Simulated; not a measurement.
# Energy of ZrO2 along a shift of atoms along one path

System: ZrO2 (Pc, 6 atoms in the cell).
Method: DFT PBEsol, scalar-relativistic, plane waves, PAW, PAW set soft_1, no spin polarisation.

The 6 runs differ only in the geometry, by a shift of atoms along one path in a fixed cell. The shift s is measured from run 4: O3 moves along the Cartesian direction (−1.00, 0.00, 0.00), and Zr1, Zr2, O4, O5 and O6 with it in fixed proportion. The structure derives from an entry of the Crystallography Open Database.

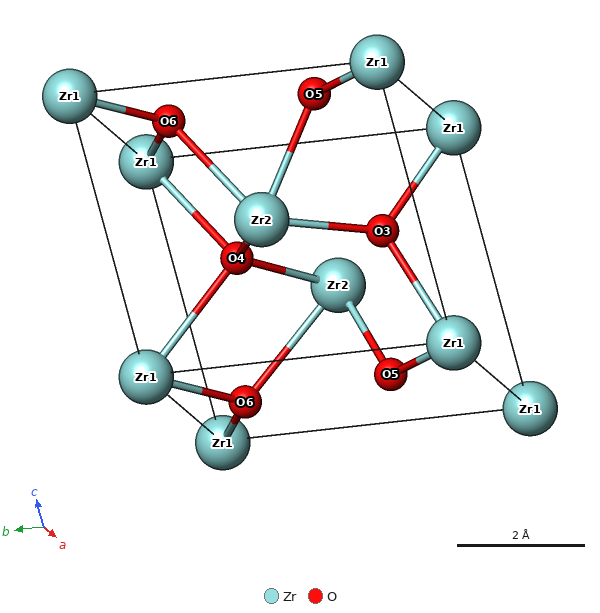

Figure 1. The structure of run 4 (ball-and-stick view of the cell of the calculation, set on other vectors, seen at an oblique angle; atoms are numbered from 1 in the order of the input). An atom can appear more than once, as a periodic image.

## Input of run 4
```yaml
crystal:
  lattice:
    - [3.584447277, 0.0, 0.0]
    - [0.0, 3.584447277, 0.0]
    - [0.0, 0.0, 5.1787650256]
  atoms:
    - { symbol: Zr, position: [0.0177689588, 0.0021631925, 0.0] }
    - { symbol: Zr, position: [0.5177689588, 0.5021631925, 0.5] }
    - { symbol: O, position: [-0.1041164707, 0.4859392548, 0.2012337778] }
    - { symbol: O, position: [0.0028015305, 0.5017266674, 0.7012337778] }
    - { symbol: O, position: [0.3958835293, -0.0140607452, 0.2987662222] }
    - { symbol: O, position: [0.5028015305, 0.0017266674, 0.7987662222] }
basis:
  ecutwfc: 520.0
kpoints:
  mp_grid: { grid: [6, 6, 6] }
hamiltonian:
  xc: pbesol
  pseudopotentials: { kind: paw, paw: { folder: soft_1 } }
scf:
  occupations: { method: gaussian, width: 0.05 }
output:
  forces: true
  stress: true
  eigenvalues: true
```

Command:
```bash
dft run input.yaml --threads 2 --pin off --max-ram 4096MiB --backend cpu --events-out ev --progress --plain --runs-dir out
```

Lattice vectors (Å) and fractional positions of run 4:
```
   3.584447    0.000000    0.000000
   0.000000    3.584447    0.000000
   0.000000    0.000000    5.178765
Zr  0.017769  0.002163  0.000000
Zr  0.517769  0.502163  0.500000
O  -0.104116  0.485939  0.201234
O   0.002802  0.501727  0.701234
O   0.395884 -0.014061  0.298766
O   0.502802  0.001727  0.798766
```

Run 5 differs from it as follows:
```diff
-    - { symbol: Zr, position: [0.0177689588, 0.0021631925, 0.0] }
-    - { symbol: Zr, position: [0.5177689588, 0.5021631925, 0.5] }
-    - { symbol: O, position: [-0.1041164707, 0.4859392548, 0.2012337778] }
-    - { symbol: O, position: [0.0028015305, 0.5017266674, 0.7012337778] }
-    - { symbol: O, position: [0.3958835293, -0.0140607452, 0.2987662222] }
-    - { symbol: O, position: [0.5028015305, 0.0017266674, 0.7987662222] }
+    - { symbol: Zr, position: [0.0236919451, 0.0021631925, 0.0] }
+    - { symbol: Zr, position: [0.5236919451, 0.5021631925, 0.5] }
+    - { symbol: O, position: [-0.138821961, 0.4859392548, 0.2012337778] }
+    - { symbol: O, position: [0.003735374, 0.5017266674, 0.7012337778] }
+    - { symbol: O, position: [0.361178039, -0.0140607452, 0.2987662222] }
+    - { symbol: O, position: [0.503735374, 0.0017266674, 0.7987662222] }
```

## Results, with one run withheld

| run | shift s of O3 (Å) | free energy per atom, from the lowest run given (meV) | pressure (GPa) | gap on the mesh (eV) | force along the path (eV/Å) |
| --- | --- | --- | --- | --- | --- |
| 1 | −0.3732 | 0.00 | 0.39 | 4.06 | 0.000 |
| 2 | −0.2488 | 2.36 | 0.67 | 4.14 | −0.249 |
| 3 | −0.1244 | 11.96 | 1.61 | 3.96 | −0.729 |
| 4 | 0.0000 | 35.10 | 3.42 | 3.67 | −1.569 |
| 5 | 0.1244 | ? | ? | ? | ? |
| 6 | 0.2488 | 155.44 | 10.72 | 3.34 | −4.540 |

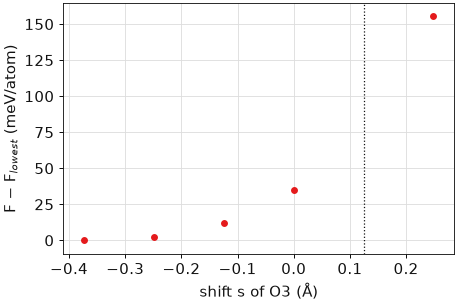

Figure 2. Free energy per atom of the runs given; the dotted line marks run 5.

What should run 5 give?

A cubic polynomial in the coordinate, fitted to the 5 runs given, misses them by at most 0.22 meV per atom. With x = s + 0.0995, it reads F = 15.051 + 145.33 x + 510.08 x² + 659.82 x³ (meV per atom). At run 5 it gives 80.57 meV per atom, and the run itself gives 79.90. The slope of the fit gives a force −dF/ds of −2.838 eV/Å along the path (summed over the atoms that move), and the printed forces give −2.825 eV/Å. The fit has no minimum inside this range. The fit misses that run by 0.67 meV per atom. The gap on the mesh lies between 3.34 eV (run 6) and 4.14 eV (run 2); run 5 has 3.43 eV. These are gaps of this functional on this mesh, which can miss the band edges; they aren't the measured gap.

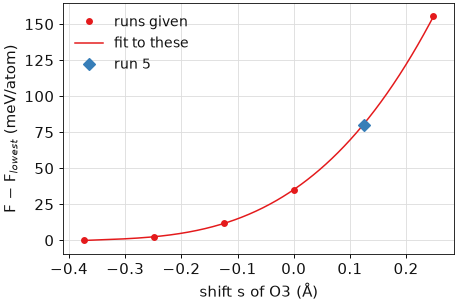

Figure 3. The fit and the withheld run.

## Output, shortened to warnings, some set-up lines, iterations and results (run 5)
```
Warning: [file] the record states the generating functional pbe (its physics header spells it `PBE`), which answers neither for hamiltonian.xc's functional nor for the pbesol family's — results may be inconsistent (PPs are generated against a specific XC)
Warning: [file] the record states the generating functional pbe (its physics header spells it `PBE`), which answers neither for hamiltonian.xc's functional nor for the pbesol family's — results may be inconsistent (PPs are generated against a specific XC)
Basis set: ecut = 520 eV, 1819 PW (Γ), exchange–correlation on 54×54×80 points (8 copies of the dense FFT grid, shifted against one another)
Symmetry: 2 space group operations
k-points: 80 of 216 (time reversal used)
Initial density: superposition of atomic densities (chi_scale 0.1, normalization cell, long waves kept (reshape's long-wave potential 0.00 eV rms))
[...]
SCF iter   1: F=—  HF=-10511.185130 eV  |F-HF|=—  |Δ(HF+E_count)|=         —  Δρ=5.63e-2  dr2=1.83e0  ethr=3.10e-3  ⟨swp⟩=6.0  Hψ=10227  notcnv=0
SCF iter   2: F=—  HF=-10511.009279 eV  |F-HF|=—  |Δ(HF+E_count)|=   1.76e-1  Δρ=3.27e-2  dr2=5.41e-1  ethr=3.10e-3  ⟨swp⟩=2.9  Hψ=4452  notcnv=0  defer=136
SCF iter   3: F=—  HF=-10510.975897 eV  |F-HF|=—  |Δ(HF+E_count)|=   3.34e-2  Δρ=1.47e-2  dr2=1.55e-1  ethr=1.13e-3  ⟨swp⟩=2.0  Hψ=3615  notcnv=0  defer=136
SCF iter   4: F=—  HF=-10510.948962 eV  |F-HF|=—  |Δ(HF+E_count)|=   2.69e-2  Δρ=3.25e-3  dr2=5.74e-3  ethr=3.23e-4  ⟨swp⟩=2.0  Hψ=3934  notcnv=0  defer=135
SCF iter   5: F=—  HF=-10510.952100 eV  |F-HF|=—  |Δ(HF+E_count)|=   3.14e-3  Δρ=6.96e-4  dr2=3.13e-4  ethr=1.20e-5  ⟨swp⟩=2.9  Hψ=4517  notcnv=0  defer=55
SCF iter   6: F=—  HF=-10510.952292 eV  |F-HF|=—  |Δ(HF+E_count)|=   1.92e-4  Δρ=7.14e-4  dr2=2.78e-4  ethr=6.53e-7  ⟨swp⟩=2.0  Hψ=3534  notcnv=0  defer=55
SCF iter   7: F=—  HF=-10510.952252 eV  |F-HF|=—  |Δ(HF+E_count)|=   3.98e-5  Δρ=9.53e-5  dr2=4.26e-6  ethr=5.80e-7  ⟨swp⟩=2.0  Hψ=3370  notcnv=0  defer=55
SCF iter   8: F=—  HF=-10510.952289 eV  |F-HF|=—  |Δ(HF+E_count)|=   3.62e-5  Δρ=1.87e-5  dr2=1.31e-7  ethr=8.87e-9  ⟨swp⟩=2.0  Hψ=3463  notcnv=0  defer=55
SCF iter   9: F=-10510.952289 eV  HF=-10510.952289 eV  |F-HF|=1.08e-9  |Δ(HF+E_count)|=   2.18e-7  Δρ=2.45e-6  dr2=2.52e-9  ethr=2.08e-10  ⟨swp⟩=8.7  Hψ=10265  notcnv=0
SCF 1 converged in 9 iterations: F = -10510.952289 eV  dr2 = 2.52e-9
SCF converged after 9 iterations
Free energy (F): -10510.952289 eV
Harris-Foulkes:  -10510.952289 eV  (|F-HF|=1.08e-9)
Internal energy: -10510.952289 eV  (E = F + TS)
E sigma→0 (E₀):  -10510.952289 eV
Fermi energy:    13.039439 eV
--- Per-component energies (eV) ---
  E_band       = -139.649673
  E_kinetic    = 1313.177283
  E_local      = -2281.330534  (includes V_loc(G=0)·N_el)
  E_nonlocal   = 359.017302
  E_hartree    = 783.273385
  E_xc         = -594.683262
  E_vxc        = -733.694962  (∫ρ·V_xc dr)
  E_paw        = -6446.985453  (= ΣΔE_a)
  E_vpaw       = -363.367222  (= ΣTr[D̂ρ^β])
  E_aug_tail   = 0.000832  (compensation charges beyond the density's cutoff)
  E_ewald      = -3643.894435
  E_core_change = 0.472594  (= ΣΔE_core)
  E_smearing   = -0.000000  (= −TS)
  E_closure    = -0.000000  (closes the sum)
  Σ components = -10510.952289   (vs F -10510.952289, Δ=0.00e0)
--- Forces (eV/Å), atoms counted from 1 ---
  atom   1  Zr    -1.37522827    -0.29331204    -1.59200903
  atom   2  Zr    -1.37522827    -0.29331204     1.59200903
  atom   3  O      1.18311599     0.32838527    -1.83767801
  atom   4  O      0.19209502    -0.03507519     0.55298459
  atom   5  O      1.18311599     0.32838527     1.83767801
  atom   6  O      0.19209502    -0.03507519    -0.55298459
  max |Σ_I F_I| component: 3.45e-5 eV/Å
--- Stress (GPa, compression-positive) ---
       14.872982      -0.561557       0.000000
       -0.561557      -1.674447       0.000000
        0.000000       0.000000       5.916016
  P = ⅓ Tr σ = 6.3715 GPa (63.715 kbar)
```

The program warns: the PAW datasets were made with another functional.

Cost: 6 timed runs behind this (PBEsol single point; inputs of 6 atoms) took 7.9 to 13 s of wall time each (median 11 s), on 2 threads of Arm Neoverse V1. The hosts were shared with other jobs. The program was a development build.
